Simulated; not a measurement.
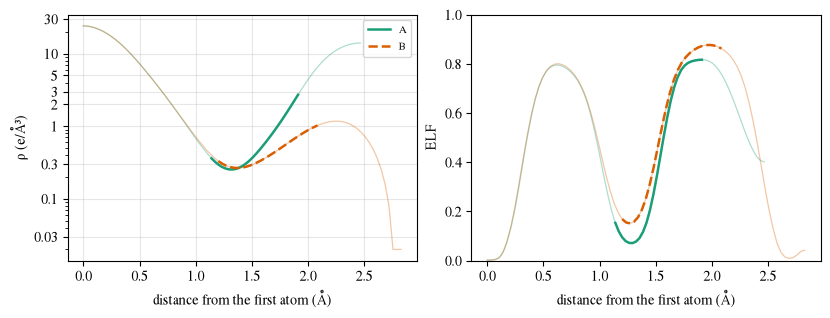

The picture shows: TbSF. Valence charge density (pseudo) and ELF along straight lines between neighbouring atoms. Thin, pale parts lie inside the atomic spheres.

Space group P4/nmm; the SCF solution may not be the lowest one; no Hubbard U on the f states and no spin–orbit coupling; the program warned that a lower state may break the symmetry and an open shell was started evenly filled; spin-polarised.

Theory: Kohn-Sham DFT of a periodic cell, PBE, built-in PAW.

The density is the valence pseudo-density of a PAW calculation; it isn't the true density close to the nuclei.

Question: Which curve belongs to which contact (Tb–F and Tb–S)? The first atom named is at distance zero.

Answer: Curve A: Tb–F (2.47 Å): the density is about 0.27 e/Å³ at the midpoint; the ELF is about 0.10 at the midpoint; no localised pair shows between them. Curve B: Tb–S (2.83 Å): ρ is about 0.27 e/Å³ halfway; the ELF peaks at about 0.90 in the valence shell of S, 0.8 Å from its nucleus, and drops to about 0.15 between the two atoms; no localised pair shows between them.

Run time: the PBE single point behind this (6 atoms in its input) took 98 s of wall time on 2 threads of Arm Neoverse V2, with a peak memory of 0.62 GiB. Command: `dft run input.yaml --threads 2 --pin off --max-ram 5120MiB --backend cpu --events-out ev --progress --plain --runs-dir out`. The host was shared, and the program was a development build.
